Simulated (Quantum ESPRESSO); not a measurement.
## BN: single-point calculation (part 2 of 2)

The same run, continued: BN (F-43m, 2 atoms in the cell); Kohn-Sham DFT of a periodic cell, PBEsol, PseudoDojo 0.4.1 SR PBEsol standard, no spin polarisation (Quantum ESPRESSO 7.5); cutoff 1142.88 eV, 13×13×13 k-mesh, fermi-dirac of 0.05 eV. The structure derives from a Materials Project entry. The volume is scaled by 1.04.

Geometry of the input (Å; fractional positions):
```
0.0000  1.8369  1.8369
1.8369  0.0000  1.8369
1.8369  1.8369  0.0000
N  0.2500  0.2500  0.2500
B  0.0000  0.0000  0.0000
```

The program's output, continued
```
          k = 0.3264 0.2176-0.2176 (  1085 PWs)   bands (ev):

    -6.4462   2.1826   8.3155   8.5592  19.6964  20.7107  21.4115  24.3112
    31.5298

          k = 0.3807 0.2720-0.2720 (  1093 PWs)   bands (ev):

    -5.5300   0.6501   8.1979   8.2479  19.9217  20.7125  21.3071  24.9159
    32.0665

          k =-0.2720-0.3807 0.3807 (  1082 PWs)   bands (ev):

    -5.2086   0.1720   7.9769   8.3576  20.1084  20.6900  21.1366  25.1163
    32.3179

          k =-0.2176-0.3264 0.3264 (  1089 PWs)   bands (ev):

    -5.8039   1.0802   7.9246   8.6286  20.1842  20.7534  20.9519  24.8322
    32.3466

          k =-0.1632-0.2720 0.2720 (  1085 PWs)   bands (ev):

    -6.7809   2.8177   8.0538   9.0272  20.0698  20.6967  20.8848  24.1574
    32.2724

          k =-0.1088-0.2176 0.2176 (  1087 PWs)   bands (ev):

    -7.7182   4.8994   8.3618   9.4959  19.8340  20.2756  20.8146  23.2630
    32.2143

          k =-0.0544-0.1632 0.1632 (  1081 PWs)   bands (ev):

    -8.4645   7.0314   8.8306   9.9403  19.5193  19.7197  20.3998  22.2311
    32.4855

          k = 0.0000-0.1088 0.1088 (  1077 PWs)   bands (ev):

    -8.9642   8.7945   9.4808  10.2245  19.1725  19.2653  19.8241  21.1295
    33.2558

          k = 0.2176-0.0000 0.0000 (  1074 PWs)   bands (ev):

    -8.5984   8.5772   8.8884   8.8884  17.9866  21.0263  21.0263  21.4241
    29.5879

          k = 0.2720 0.0544-0.0544 (  1084 PWs)   bands (ev):

    -8.1051   6.9744   8.3464   8.7012  17.9138  21.4235  21.8436  22.1719
    28.7923

          k = 0.3264 0.1088-0.1088 (  1079 PWs)   bands (ev):

    -7.3709   4.9942   7.9274   8.2952  18.2500  21.7557  22.4145  22.6821
    29.1035

          k = 0.3807 0.1632-0.1632 (  1084 PWs)   bands (ev):

    -6.4537   3.0361   7.6894   7.7450  18.6366  21.9468  22.6125  23.3614
    29.9102

          k = 0.4351 0.2176-0.2176 (  1090 PWs)   bands (ev):

    -5.5081   1.3912   7.2095   7.6560  18.9523  21.9070  22.5005  24.4223
    30.4886

          k =-0.2176-0.4351 0.4351 (  1094 PWs)   bands (ev):

    -4.9429   0.5383   6.7912   7.8261  19.2931  21.7934  22.2215  25.2363
    30.7519

          k =-0.1632-0.3807 0.3807 (  1088 PWs)   bands (ev):

    -5.2509   0.9933   6.5536   8.1774  19.7338  21.6283  21.8628  25.1860
    31.2089

          k =-0.1088-0.3264 0.3264 (  1089 PWs)   bands (ev):

    -6.1340   2.4361   6.5405   8.6638  20.2292  21.3917  21.4124  24.3954
    31.7705

          k =-0.0544-0.2720 0.2720 (  1087 PWs)   bands (ev):

    -7.0852   4.2643   6.8069   9.2075  20.5432  20.8230  21.0647  23.4672
    31.4746

          k = 0.0000-0.2176 0.2176 (  1077 PWs)   bands (ev):

    -7.8884   5.9588   7.5279   9.6863  20.1712  20.1897  20.7906  22.8090
    31.9836

          k = 0.3264-0.0000 0.0000 (  1082 PWs)   bands (ev):

    -7.7078   6.9040   7.7513   7.7513  17.1492  21.5733  22.8576  22.8576
    27.9748

          k = 0.3807 0.0544-0.0544 (  1084 PWs)   bands (ev):

    -7.0690   5.5057   7.2871   7.3444  17.0136  21.4162  23.5114  23.6555
    28.3144

          k = 0.4351 0.1088-0.1088 (  1079 PWs)   bands (ev):

    -6.2362   3.8311   6.7313   7.0173  17.3256  21.7740  23.7100  24.0536
    29.1726

          k = 0.4895 0.1632-0.1632 (  1088 PWs)   bands (ev):

    -5.3266   2.2829   6.0165   6.9697  17.7319  22.7178  23.8408  24.0407
    29.6548

          k =-0.1632-0.4895 0.4895 (  1088 PWs)   bands (ev):

    -4.6374   1.2596   5.3955   7.1463  18.1674  23.2634  23.7295  24.6556
    29.4028

          k =-0.1088-0.4351 0.4351 (  1084 PWs)   bands (ev):

    -4.6504   1.2816   4.9903   7.5263  18.7156  23.1740  23.2195  25.3667
    29.3572

          k =-0.0544-0.3807 0.3807 (  1095 PWs)   bands (ev):

    -5.3510   2.2800   4.9161   8.0624  19.3985  22.5317  22.8476  24.7161
    30.4664

          k = 0.0000-0.3264 0.3264 (  1087 PWs)   bands (ev):

    -6.2583   3.4818   5.4461   8.6688  20.1217  21.6797  22.1012  23.8600
    31.5815

          k = 0.4351-0.0000 0.0000 (  1086 PWs)   bands (ev):

    -6.5336   5.0628   6.7699   6.7699  16.1740  20.6397  24.7297  24.7297
    28.3969

          k = 0.4895 0.0544-0.0544 (  1074 PWs)   bands (ev):

    -5.8081   3.9660   6.1787   6.4487  16.0592  20.4548  25.3031  25.4003
    29.0660

          k = 0.5439 0.1088-0.1088 (  1087 PWs)   bands (ev):

    -4.9923   2.8663   5.2348   6.3575  16.4777  21.0660  25.4553  25.5713
    29.5308

          k =-0.1088-0.5439 0.5439 (  1094 PWs)   bands (ev):

    -4.3114   2.0837   4.2612   6.5038  17.0571  22.4130  25.2918  25.4773
    29.1037

          k =-0.0544-0.4895 0.4895 (  1100 PWs)   bands (ev):

    -4.1331   1.9446   3.5877   6.8717  17.7177  23.8144  24.6484  25.5827
    28.1568

          k = 0.0000-0.4351 0.4351 (  1097 PWs)   bands (ev):

    -4.5839   2.2160   3.7006   7.4186  18.5042  23.6954  23.9889  25.2596
    28.6727

          k = 0.5439-0.0000 0.0000 (  1082 PWs)   bands (ev):

    -5.2149   3.2548   6.0685   6.0685  15.2659  19.7606  26.3638  26.3638
    29.3930

          k = 0.5983 0.0544-0.0544 (  1080 PWs)   bands (ev):

    -4.5582   2.4973   5.4604   5.9190  15.3240  19.8200  26.7618  26.7645
    29.7610

          k =-0.0544-0.5983 0.5983 (  1096 PWs)   bands (ev):

    -4.0328   2.1449   4.3382   6.0138  15.9827  20.7070  26.5676  26.7571
    29.4639

          k = 0.0000-0.5439 0.5439 (  1097 PWs)   bands (ev):

    -3.8744   2.3834   3.1897   6.3433  16.8140  22.2988  25.8292  26.4316
    28.5186

          k = 0.6527-0.0000 0.0000 (  1102 PWs)   bands (ev):

    -4.1477   1.9236   5.7059   5.7059  14.7228  19.3297  27.3786  27.3786
    30.0686

          k = 0.0000-0.6527 0.6527 (  1092 PWs)   bands (ev):

    -3.9428   1.7920   5.2246   5.7385  15.0518  19.6163  27.3066  27.3702
    29.9827

          k = 0.2176 0.1088 0.0000 (  1078 PWs)   bands (ev):

    -8.4186   7.3917   8.4782   9.6199  18.6223  20.5564  20.9096  22.0796
    30.1642

          k = 0.2720 0.1632-0.0544 (  1086 PWs)   bands (ev):

    -7.7575   5.6147   7.7830   9.2646  19.0318  20.9153  21.5464  22.7932
    29.8926

          k = 0.3264 0.2176-0.1088 (  1088 PWs)   bands (ev):

    -6.8855   3.6098   7.3968   8.7733  19.5059  20.9953  21.9414  23.5739
    30.3849

          k = 0.3807 0.2720-0.1632 (  1090 PWs)   bands (ev):

    -5.9113   1.7920   7.2155   8.3009  19.8493  20.7990  22.1535  24.4925
    30.9975

          k =-0.2720-0.3807 0.4895 (  1092 PWs)   bands (ev):

    -5.1394   0.5772   7.1781   7.9908  20.0614  20.5674  22.2362  25.1826
    31.1958

          k = 0.3264 0.1088 0.0000 (  1084 PWs)   bands (ev):

    -7.5376   5.9552   7.3654   8.4047  17.8314  21.8431  22.3675  22.7908
    28.5694

          k = 0.3807 0.1632-0.0544 (  1079 PWs)   bands (ev):

    -6.7500   4.3561   6.7195   7.9690  18.2079  22.2272  22.3417  23.5433
    29.1448

          k = 0.4351 0.2176-0.1088 (  1083 PWs)   bands (ev):

    -5.8253   2.6524   6.3692   7.4827  18.6439  22.0256  23.1242  24.0221
    29.7412

          k =-0.2176-0.4351 0.5439 (  1087 PWs)   bands (ev):

    -4.9815   1.3116   6.0916   7.2332  19.0043  21.7367  23.7262  24.7385
    29.7460

          k =-0.1632-0.3807 0.4895 (  1094 PWs)   bands (ev):

    -4.6980   0.9016   5.8230   7.3565  19.3917  21.4149  23.7020  25.3972
    29.5971

          k =-0.1088-0.3264 0.4351 (  1089 PWs)   bands (ev):

    -5.2371   1.6962   5.6874   7.7581  19.8584  21.0473  23.4318  24.8928
    30.0750

          k =-0.0544-0.2720 0.3807 (  1083 PWs)   bands (ev):

    -6.1474   3.1674   5.8228   8.3099  20.1147  20.8051  22.9576  23.8862
    30.2255

          k = 0.0000-0.2176 0.3264 (  1084 PWs)   bands (ev):

    -7.0394   4.6419   6.4638   8.8711  19.5774  21.0633  22.3091  23.0975
    29.8986

          k = 0.4351 0.1088 0.0000 (  1072 PWs)   bands (ev):

    -6.3814   4.5494   6.4020   7.0361  16.9047  21.1718  23.8632  24.7126
    28.8048

          k = 0.4895 0.1632-0.0544 (  1080 PWs)   bands (ev):

    -5.5442   3.3167   5.7204   6.5868  17.3186  21.5516  23.8209  25.3834
    29.3479

          k =-0.1632-0.4895 0.5983 (  1087 PWs)   bands (ev):

    -4.7229   2.1681   5.0420   6.4246  17.8456  22.5480  23.7215  25.6089
    29.2245

          k =-0.1088-0.4351 0.5439 (  1095 PWs)   bands (ev):

    -4.2748   1.5911   4.4585   6.6185  18.3864  22.8856  24.3397  25.6539
    28.4218

          k =-0.0544-0.3807 0.4895 (  1096 PWs)   bands (ev):

    -4.5400   1.9267   4.1833   7.0682  19.0156  22.3850  24.4119  25.6066
    28.4600

          k = 0.0000-0.3264 0.4351 (  1094 PWs)   bands (ev):

    -5.2965   2.6784   4.5580   7.6767  19.7341  21.5187  23.8067  24.7033
    29.6552

          k = 0.5439 0.1088 0.0000 (  1080 PWs)   bands (ev):

    -5.0965   3.1491   5.7106   5.9406  16.0497  20.3666  25.4816  26.3745
    29.4703

          k =-0.1088-0.5439 0.6527 (  1089 PWs)   bands (ev):

    -4.3904   2.4921   4.7363   5.7750  16.6455  21.0460  25.3093  26.7290
    29.4139

          k =-0.0544-0.4895 0.5983 (  1094 PWs)   bands (ev):

    -3.9513   2.3008   3.6123   5.9798  17.3908  22.4378  24.9153  26.4963
    28.6317

          k = 0.0000-0.4351 0.5439 (  1100 PWs)   bands (ev):

    -4.0242   2.4080   3.1181   6.4349  18.1677  23.4607  24.5409  26.1314
    27.7428

          k =-0.0544-0.5983 0.7071 (  1086 PWs)   bands (ev):

    -4.0781   2.0473   5.3353   5.3919  15.5437  19.9683  26.6879  27.2926
    29.8032

          k = 0.0000-0.5439 0.6527 (  1092 PWs)   bands (ev):

    -3.8508   2.0986   4.3076   5.5452  16.3996  20.8811  26.1320  27.0650
    29.3517

          k = 0.4351 0.2176 0.0000 (  1078 PWs)   bands (ev):

    -5.9453   3.5685   5.5386   7.4457  18.7436  21.8864  22.6722  24.6598
    29.3844

          k =-0.2176-0.4351 0.6527 (  1083 PWs)   bands (ev):

    -5.0756   2.4774   4.9821   6.8431  19.2978  21.6129  23.4246  25.4385
    29.1649

          k =-0.1632-0.3807 0.5983 (  1086 PWs)   bands (ev):

    -4.4240   1.6026   4.8510   6.4360  19.5371  21.4911  24.4003  25.8538
    28.3415

          k =-0.1632-0.4895 0.7071 (  1086 PWs)   bands (ev):

    -4.7754   2.8006   4.8767   5.8761  17.9749  21.8490  23.5970  26.3855
    29.1289

          k =-0.1088-0.4351 0.6527 (  1092 PWs)   bands (ev):

    -4.1417   2.3494   4.2110   5.4490  18.7164  22.5874  23.5620  26.4596
    28.4974

          k =-0.0544-0.3807 0.5983 (  1086 PWs)   bands (ev):

    -3.9637   2.2572   3.7350   5.5918  19.2855  22.4382  24.4902  25.8261
    28.0159

          k = 0.0000-0.3264 0.5439 (  1087 PWs)   bands (ev):

    -4.3610   2.4163   3.9279   6.1249  19.6267  21.8155  23.9782  26.2920
    28.0943

          k =-0.0544-0.4895 0.7071 (  1091 PWs)   bands (ev):

    -3.9129   2.3761   4.5497   4.7666  17.5311  21.6376  24.8773  26.7991
    29.1112

          k = 0.0000-0.4351 0.6527 (  1092 PWs)   bands (ev):

    -3.7542   2.6485   3.5245   4.9615  18.5105  22.8361  24.1561  25.9729
    28.7428

          k =-0.0544-0.3807 0.7071 (  1092 PWs)   bands (ev):

    -3.7688   2.7676   3.6736   4.5571  19.5087  22.8651  23.8978  25.3292
    28.6632

     the Fermi energy is    12.3201 ev

!    total energy              =     -26.74140636 Ry
     estimated scf accuracy    <          1.3E-10 Ry
     smearing contrib. (-TS)   =       0.00000000 Ry
     internal energy E=F+TS    =     -26.74140636 Ry

     The total energy is F=E-TS. E is the sum of the following terms:
     one-electron contribution =       4.14774997 Ry
     hartree contribution      =       3.62388252 Ry
     xc contribution           =      -8.59326483 Ry
     ewald contribution        =     -25.91977403 Ry

     convergence has been achieved in   8 iterations

     Forces acting on atoms (cartesian axes, Ry/au):

     atom    1 type  1   force =     0.00000000    0.00000000    0.00000000
     atom    2 type  2   force =    -0.00000000   -0.00000000    0.00000000

     Total force =     0.000000     Total SCF correction =     0.000000

     Computing stress (Cartesian axis) and pressure

          total   stress  (Ry/bohr**3)                   (kbar)     P=     -190.36
  -0.00129404   0.00000000   0.00000000         -190.36        0.00        0.00
   0.00000000  -0.00129404   0.00000000            0.00     -190.36        0.00
   0.00000000   0.00000000  -0.00129404            0.00        0.00     -190.36

=------------------------------------------------------------------------------=
   JOB DONE.
=------------------------------------------------------------------------------=
```

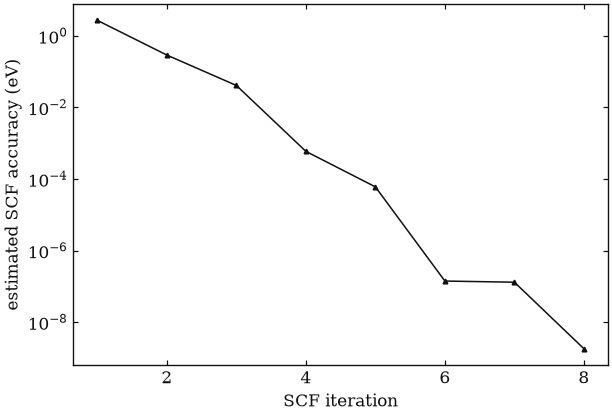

Fig. 1: Convergence of the self-consistent field: estimated SCF accuracy against the iteration. The field takes 8 iterations in all.

Key numbers

- outcome: converged
- space group (tolerance 0.01 Å): F-43m (216)
- electrons treated: 8
- free energy: −363.8354 eV
- Fermi energy: 12.320 eV
- gap on the k-point mesh: 4.35 eV
- pressure: −19.04 GPa
- largest force (length of the vector): under 0.001 eV/Å
- hardware: 1 thread of Intel Xeon @ 2.30GHz (Granite Rapids), 24 GiB of memory available, shared host
- wall time: 4.7 s
- peak memory: 0.09 GiB

The cell is under a tension of 19.0 GPa at this level, so it is not at its volume of zero pressure.
